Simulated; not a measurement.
## SnSe: one change and its effect

System: SnSe (Fm-3m, 2 atoms in the cell).
Method of the first run: DFT PBE+D3(BJ), scalar-relativistic, plane waves, PAW, no spin polarisation.

The structure derives from an entry of the Crystallography Open Database. Text and figures count atoms from 1; the logs count them from 0 in places.

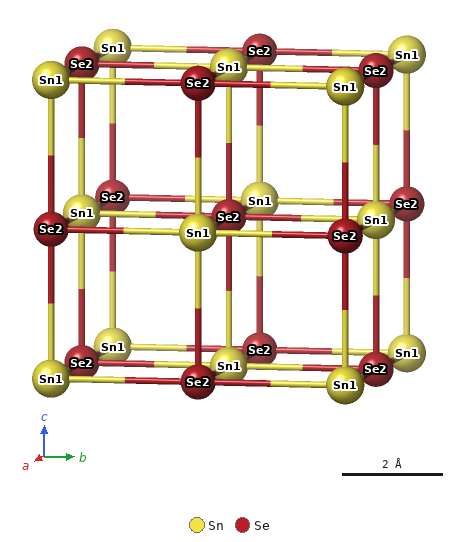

The input geometry (ball-and-stick view of the cell 4 times as large as that of the calculation, set on its symmetry axes, seen slightly off an axis; atoms are numbered from 1 in the order of the input). Near neighbours in the crystal (not all of them lie inside the picture): Sn has 6 Se at 3.01 Å; Se has 6 Sn at 3.01 Å.

**The input, the first run**
```yaml
crystal:
  lattice:
    - [0.0, 3.01, 3.01]
    - [3.01, 0.0, 3.01]
    - [3.01, 3.01, 0.0]
  atoms:
    - { symbol: Sn, position: [0.0, 0.0, 0.0] }
    - { symbol: Se, position: [0.5, 0.5, 0.5] }
basis:
  ecutwfc: 420
kpoints:
  mp_grid: { grid: [10, 10, 10] }
hamiltonian:
  xc: pbe
  dispersion: d3bj
scf:
  occupations: { method: gaussian, width: 0.05 }
output:
  forces: true
  stress: true
  eigenvalues: true
```

Hardware: 1 thread of an Arm (aarch64) CPU, shared host.

**Output, shortened to warnings, some set-up lines, iterations and results (the first run)**
```
Basis set: ecut = 420 eV, 1067 PW (Γ), exchange–correlation on 60×60×60 points (8 copies of the dense FFT grid, shifted against one another)
Symmetry: 48 space group operations
k-points: 47 of 1000
Initial density: superposition of atomic densities (neutral atoms: chi_scale 0, normalization atom), corrected by the library's trained network
[...]
SCF iter   1: F=—  HF=-11494.863284 eV  |F-HF|=—  |Δ(HF+E_count)|=         —  Δρ=5.28e-4  dr2=1.27e-4  ethr=1.77e-3  ⟨swp⟩=5.9  Hψ=4300  notcnv=0
SCF iter   2: F=—  HF=-11494.862442 eV  |F-HF|=—  |Δ(HF+E_count)|=   8.42e-4  Δρ=3.94e-4  dr2=4.72e-5  ethr=4.23e-7  ⟨swp⟩=2.9  Hψ=2094  notcnv=0
SCF iter   3: F=—  HF=-11494.862449 eV  |F-HF|=—  |Δ(HF+E_count)|=   6.71e-6  Δρ=2.02e-4  dr2=1.13e-5  ethr=1.57e-7  ⟨swp⟩=2.0  Hψ=1598  notcnv=0
SCF iter   4: F=—  HF=-11494.862471 eV  |F-HF|=—  |Δ(HF+E_count)|=   2.27e-5  Δρ=7.62e-5  dr2=3.11e-6  ethr=3.76e-8  ⟨swp⟩=2.0  Hψ=1598  notcnv=0
SCF iter   5: F=—  HF=-11494.862470 eV  |F-HF|=—  |Δ(HF+E_count)|=   1.48e-6  Δρ=4.45e-5  dr2=1.04e-6  ethr=1.04e-8  ⟨swp⟩=2.4  Hψ=1236  notcnv=0
SCF iter   6: F=-11494.862469 eV  HF=-11494.862469 eV  |F-HF|=1.12e-7  |Δ(HF+E_count)|=   8.05e-7  Δρ=1.20e-5  dr2=6.76e-8  ethr=3.33e-10  ⟨swp⟩=3.1  Hψ=4041  notcnv=0
SCF 1 converged in 6 iterations: F = -11494.862469 eV  dr2 = 6.76e-8
SCF converged after 6 iterations
Free energy (F): -11494.862469 eV
Harris-Foulkes:  -11494.862469 eV  (|F-HF|=1.12e-7)
Internal energy: -11494.862469 eV  (E = F + TS)
E sigma→0 (E₀):  -11494.862469 eV
Fermi energy:    9.326192 eV
--- Per-component energies (eV) ---
  E_band       = -476.238338
  E_kinetic    = 303.230014
  E_local      = -3324.118447  (includes V_loc(G=0)·N_el)
  E_nonlocal   = -628.564294
  E_hartree    = 1749.223587
  E_xc         = -487.660547
  E_vxc        = -194.911942  (∫ρ·V_xc dr)
  E_paw        = -6043.879437  (= ΣΔE_a)
  E_vpaw       = -130.302729  (= ΣTr[D̂ρ^β])
  E_aug_tail   = -0.000574  (compensation charges beyond the density's cutoff)
  E_ewald      = -3062.385987
  E_disp       = -0.706784  (pairwise vdW)
  E_smearing   = -0.000000  (= −TS)
  E_closure    = -0.000000  (closes the sum)
  Σ components = -11494.862469   (vs F -11494.862469, Δ=0.00e0)
--- Forces (eV/Å), atoms counted from 1 ---
  atom   1  Sn    -0.00000000     0.00000000    -0.00000000
  atom   2  Se     0.00000000    -0.00000000     0.00000000
  max |Σ_I F_I| component: 1.37e-29 eV/Å
--- Stress (GPa, compression-positive) ---
       -1.101892       0.000000       0.000000
       -0.000000      -1.101892       0.000000
        0.000000       0.000000      -1.101892
  P = ⅓ Tr σ = -1.1019 GPa (-11.019 kbar)
```

The second run used a changed input.

**The two runs side by side**

| quantity | the first run | the second run |
| --- | --- | --- |
| outcome | converged | converged |
| free energy per atom (eV) | −5747.4312 | −5747.4303 |
| gap on the mesh (eV) | 0.50 | 0.39 |
| pressure (GPa) | −1.10 | −1.06 |
| largest force (eV/Å) | 0.000 | 0.000 |
| SCF iterations | 6 | 6 |
| irreducible k-points | 47 | 72 |
| plane waves at Γ | 1067 | 1067 |
| wall time (shared host) | 2.1 s | 2.8 s |

Which change of the input explains these differences?

The change (lines with − go, lines with + come):
```diff
-  mp_grid: { grid: [10, 10, 10] }
+  mp_grid: { grid: [12, 12, 12] }
```

The free energy of the second run is 1.0 meV per atom higher, which measures how much it depends on this numerical setting. The gap on the mesh goes from 0.50 to 0.39 eV. The number of SCF iterations is the same. The irreducible k-points go from 47 to 72.

**Output, shortened to warnings, some set-up lines, iterations and results (the second run)**
```
Basis set: ecut = 420 eV, 1067 PW (Γ), exchange–correlation on 60×60×60 points (8 copies of the dense FFT grid, shifted against one another)
Symmetry: 48 space group operations
k-points: 72 of 1728
Initial density: superposition of atomic densities (neutral atoms: chi_scale 0, normalization atom), corrected by the library's trained network
[...]
SCF iter   1: F=—  HF=-11494.861336 eV  |F-HF|=—  |Δ(HF+E_count)|=         —  Δρ=5.85e-4  dr2=1.81e-4  ethr=1.77e-3  ⟨swp⟩=5.9  Hψ=6638  notcnv=0
SCF iter   2: F=—  HF=-11494.860474 eV  |F-HF|=—  |Δ(HF+E_count)|=   8.62e-4  Δρ=4.19e-4  dr2=5.26e-5  ethr=6.02e-7  ⟨swp⟩=2.9  Hψ=3160  notcnv=0
SCF iter   3: F=—  HF=-11494.860482 eV  |F-HF|=—  |Δ(HF+E_count)|=   8.20e-6  Δρ=2.11e-4  dr2=1.24e-5  ethr=1.75e-7  ⟨swp⟩=2.0  Hψ=2448  notcnv=0
SCF iter   4: F=—  HF=-11494.860505 eV  |F-HF|=—  |Δ(HF+E_count)|=   2.28e-5  Δρ=8.30e-5  dr2=3.66e-6  ethr=4.14e-8  ⟨swp⟩=2.0  Hψ=2448  notcnv=0
SCF iter   5: F=—  HF=-11494.860503 eV  |F-HF|=—  |Δ(HF+E_count)|=   1.87e-6  Δρ=4.15e-5  dr2=8.89e-7  ethr=1.22e-8  ⟨swp⟩=2.0  Hψ=1831  notcnv=0
SCF iter   6: F=-11494.860503 eV  HF=-11494.860503 eV  |F-HF|=1.12e-8  |Δ(HF+E_count)|=   7.01e-7  Δρ=4.75e-6  dr2=8.34e-9  ethr=3.33e-10  ⟨swp⟩=3.1  Hψ=6230  notcnv=0
SCF 1 converged in 6 iterations: F = -11494.860503 eV  dr2 = 8.34e-9
SCF converged after 6 iterations
Free energy (F): -11494.860503 eV
Harris-Foulkes:  -11494.860503 eV  (|F-HF|=1.12e-8)
Internal energy: -11494.860503 eV  (E = F + TS)
E sigma→0 (E₀):  -11494.860503 eV
Fermi energy:    9.268994 eV
--- Per-component energies (eV) ---
  E_band       = -476.169685
  E_kinetic    = 303.249765
  E_local      = -3324.175795  (includes V_loc(G=0)·N_el)
  E_nonlocal   = -628.570871
  E_hartree    = 1749.261910
  E_xc         = -487.675062
  E_vxc        = -194.928662  (∫ρ·V_xc dr)
  E_paw        = -6043.857104  (= ΣΔE_a)
  E_vpaw       = -130.260710  (= ΣTr[D̂ρ^β])
  E_aug_tail   = -0.000574  (compensation charges beyond the density's cutoff)
  E_ewald      = -3062.385987
  E_disp       = -0.706784  (pairwise vdW)
  E_smearing   = -0.000000  (= −TS)
  E_closure    = 0.000000  (closes the sum)
  Σ components = -11494.860503   (vs F -11494.860503, Δ=0.00e0)
--- Forces (eV/Å), atoms counted from 1 ---
  atom   1  Sn    -0.00000000     0.00000000    -0.00000000
  atom   2  Se     0.00000000    -0.00000000    -0.00000000
  max |Σ_I F_I| component: 1.31e-29 eV/Å
--- Stress (GPa, compression-positive) ---
       -1.064645       0.000000       0.000000
       -0.000000      -1.064645       0.000000
       -0.000000      -0.000000      -1.064645
  P = ⅓ Tr σ = -1.0646 GPa (-10.646 kbar)
```
